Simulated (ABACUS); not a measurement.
# Energy of HoTe along an even scaling of the cell

System: HoTe (2 atoms in the cell).
Method: Kohn-Sham DFT of a periodic cell, PBE, PseudoDojo NC SR 0.4.1 PBE standard, lanthanides 3+ (f in core), spin-polarised (ABACUS 3.10.1).

The 7 runs differ only in the geometry, by an even scaling of the cell at fixed fractional positions. The structure derives from an entry of the Crystallography Open Database.

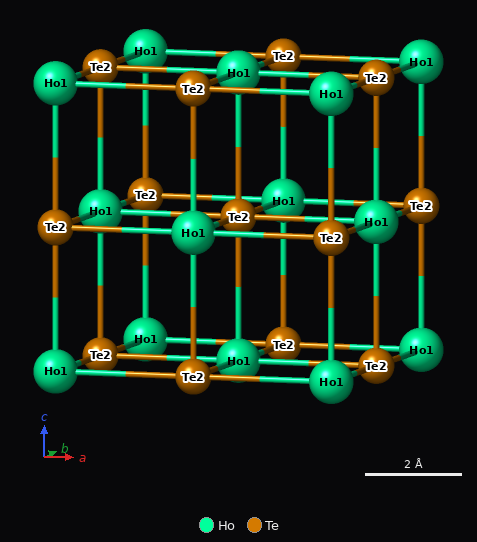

Figure 1. The structure of run 4 (ball-and-stick view of the cell 4 times as large as that of the calculation, set on its symmetry axes, seen slightly off an axis; atoms are numbered from 1 in the order of the input).

### Input file of run 4
```
INPUT_PARAMETERS
suffix              HoTe
calculation         scf
basis_type          pw
pseudo_dir          ./
symmetry            1
dft_functional      pbe
ecutwfc             83
pseudo_rcut         10
nspin               2
nbands              18
ks_solver           dav
smearing_method     fd
smearing_sigma      0.00367493
scf_thr             1e-08
scf_nmax            100
mixing_type         broyden
mixing_beta         0.4
cal_force           1
cal_stress          1
kpar                4
```

### File STRU of run 4
```
ATOMIC_SPECIES
Ho 164.9303 Ho.upf
Te 127.6000 Te.upf

LATTICE_CONSTANT
1.8897261246

LATTICE_VECTORS
0.0000000000 3.0450000000 3.0450000000
3.0450000000 0.0000000000 3.0450000000
3.0450000000 3.0450000000 0.0000000000

ATOMIC_POSITIONS
Direct

Ho
0.0
1
0.0000000000 0.0000000000 0.0000000000 1 1 1 mag 0

Te
0.0
1
0.5000000000 0.5000000000 0.5000000000 1 1 1 mag 0
```

### File KPT of run 4
```
K_POINTS
0
Gamma
8 8 8 0 0 0
```

Command:
```bash
OMP_NUM_THREADS=1 mpirun -np 4 abacus > log
```

Run 6 differs from it as follows:
```diff
-0.0000000000 3.0450000000 3.0450000000
-3.0450000000 0.0000000000 3.0450000000
-3.0450000000 3.0450000000 0.0000000000
+0.0000000000 3.0850703846 3.0850703846
+3.0850703846 0.0000000000 3.0850703846
+3.0850703846 3.0850703846 0.0000000000
```

### Results, with one run withheld

| run | volume per atom (Å³) | free energy per atom, from the lowest run given (meV) | pressure (GPa) |
| --- | --- | --- | --- |
| 1 | 26.539 | 37.91 | 6.02 |
| 2 | 27.104 | 19.91 | 4.20 |
| 3 | 27.669 | 7.97 | 2.56 |
| 4 | 28.233 | 1.52 | 1.09 |
| 5 | 28.798 | 0.00 | −0.24 |
| 6 | 29.363 | ? | ? |
| 7 | 29.927 | 9.85 | −2.51 |

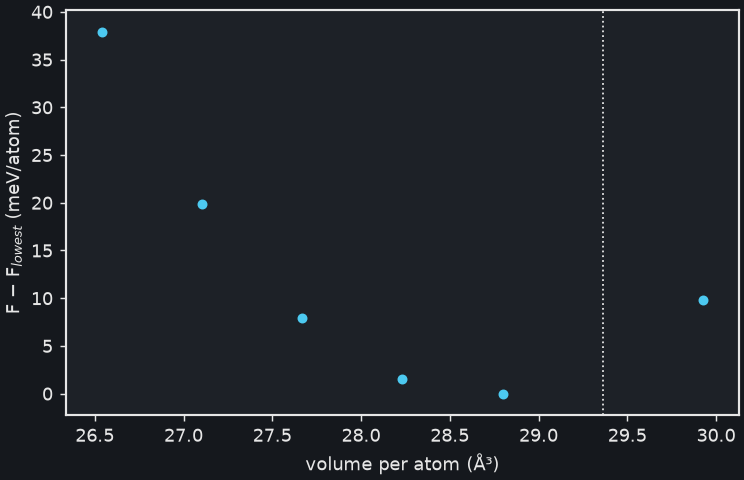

Figure 2. Free energy per atom of the runs given; the dotted line marks run 6.

Fit the runs given and predict run 6.

A cubic polynomial in V^(−2/3) (the Birch–Murnaghan form), fitted to the 6 runs given, misses them by at most 0.01 meV per atom. With x = V^(−2/3) − 0.10843 Å⁻², it reads F = 3.4826 + 4060.3 x + 1.1618e+06 x² + 1.2232e+06 x³ (meV per atom). At run 6 it gives 2.92 meV per atom, and the run itself gives 2.92. The slope of the fit gives a pressure −dF/dV of −1.42 GPa there, and the run prints −1.43 GPa. The fit has its minimum at 28.700 Å³ per atom, where V d²F/dV² gives 65.2 GPa: the bulk modulus at this level, since symmetry fixes the shape and the positions.

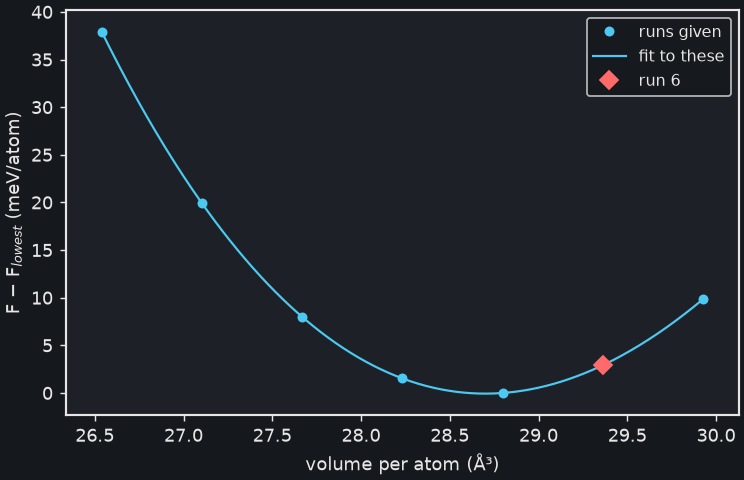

Figure 3. The fit and the withheld run.

### Some lines of the output (run 6)
```
[...]
 E_Fermi        0.8985662841         12.2256214949
 E_Fermi        0.8957882656         12.1878246139
 E_Fermi        0.8949787876         12.1768111001
 E_Fermi        0.8941581535         12.1656458002
 E_Fermi        0.8948157728         12.1745931698
 E_Fermi        0.8951672098         12.1793747167
 E_Fermi        0.8951293138         12.1788591140
 E_Fermi        0.8951613931         12.1792955764
 E_KS(sigma->0) -298.2028066730      -4057.2573303450
 E_Fermi        0.8951765220         12.1795014151
 final etot is -4057.2641065 eV
 EFERMI = 12.179501415 eV
 TOTAL-PRESSURE: -14.346201 KBAR
 !FINAL_ETOT_IS -4057.2641064702756921 eV
```

Notes: Points of doubt noted for this run: f electrons in core.

Run times: 7 timed runs behind this (PBE equation of state; inputs of 2 atoms) took 11 to 13 s of wall time each (median 11 s), on 4 MPI ranks of AMD EPYC 9R45 (Zen 5). The hosts were shared with other jobs.
